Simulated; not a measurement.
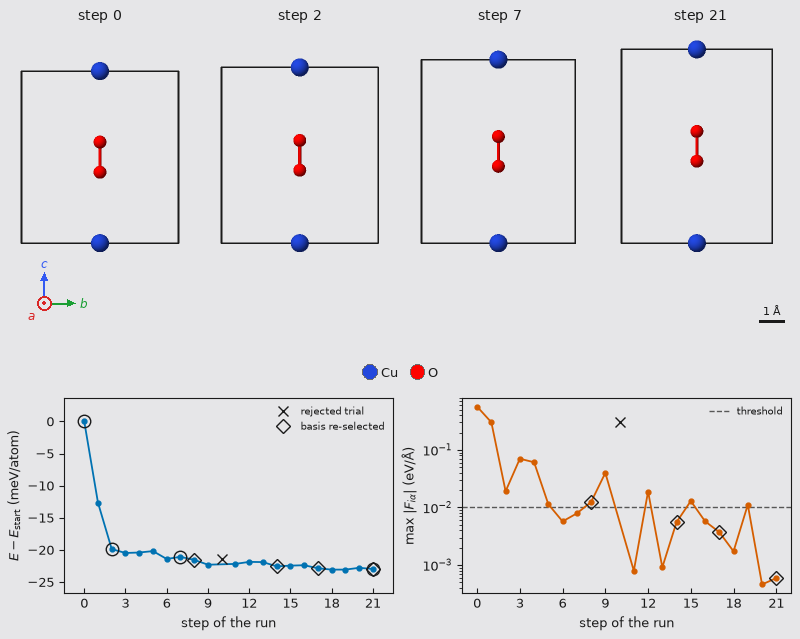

Frames of a relaxation of a crystal of CuO2 (set up in Pmmm), marked on the history of the run. The picture is a ball-and-stick view of the cell of the calculation, seen along the a axis.

Case: no spin polarisation.

Theory: DFT PBE, scalar-relativistic, plane waves, PAW.

Input file:
```yaml
crystal:
  lattice:
    - [2.421291, 0.0, 0.0]
    - [0.0, 6.445952, 0.0]
    - [0.0, 0.0, 7.067043]
  atoms:
    - { symbol: Cu, position: [0.0, 0.5, 0.0] }
    - { symbol: O, position: [0.0, 0.5, 0.412435] }
    - { symbol: O, position: [0.0, 0.5, 0.587565] }
basis:
  ecutwfc: 420
kpoints:
  mp_grid: { grid: [18, 8, 6] }
hamiltonian:
  xc: pbe
scf:
  occupations: { method: gaussian, width: 0.1 }
  lower_state_search: "off"
output:
  forces: true
  stress: true
  eigenvalues: true
  write_density: true
  write_potential: true
  elf: true
  volumetric_format: npy
relax:
  adjacent_minimum: "off"
  f_tol: 0.01
  max_steps: 60
  cell: { stress_tol: 0.05 }
```

Launched with:
```bash
dft run input.yaml --threads 1 --pin off --max-ram 2560MiB --backend cpu --events-out ev --progress --plain --runs-dir out
```

What happens along the run?

Answer. The energy falls by 23.0 meV per atom in 16 accepted moves (21 points after the start). Largest force component: 0.57 eV/Å at the start, 0.00059 eV/Å at the end. The pressure goes from −1.23 to 0.00 GPa. The line search rejected the trial step at point 10 of the run, counted from 0. The SCF was repeated 4 times at an unchanged geometry on a basis and grid sized afresh for the cell, which shifted the energy by 0.7 meV per atom at most. The largest moves relative to the cell, 0.086 Å, are those of O2 and O3. O2 goes along +c. Cu stays in place. The volume changes by +2.5 %, with a 2.421 → 2.295 Å (−5.2 %), b 6.446 → 6.191 Å (−4.0 %), c 7.067 → 7.957 Å (+12.6 %). Near-neighbour distances that change, for instance: Cu1–Cu1 2.421 → 2.295 Å, O2–O3 1.238 → 1.221 Å. The space group stays Pmmm (No. 47). Energy changes below include the shifts from bases selected anew. From step 0 to 2: O atoms move most (0.02 Å), volume −3.9 %, energy −19.9 meV per atom. From step 2 to 7: O atoms move most (0.03 Å), volume +3.3 %, energy −1.2 meV per atom. From step 7 to 21: O atoms move most (0.04 Å), volume +3.3 %, energy −1.9 meV per atom.

Limits of the set-up: an odd number of electrons was run without spin polarisation, which fails if the electron would localise.

Cost: the PBE cell relaxation behind this (3 atoms in its input) took 4.5 min of wall time on one thread of Intel Xeon 6975P-C (Granite Rapids), with a peak memory of 0.7 GiB. The host was shared with other jobs. The program was a development build.
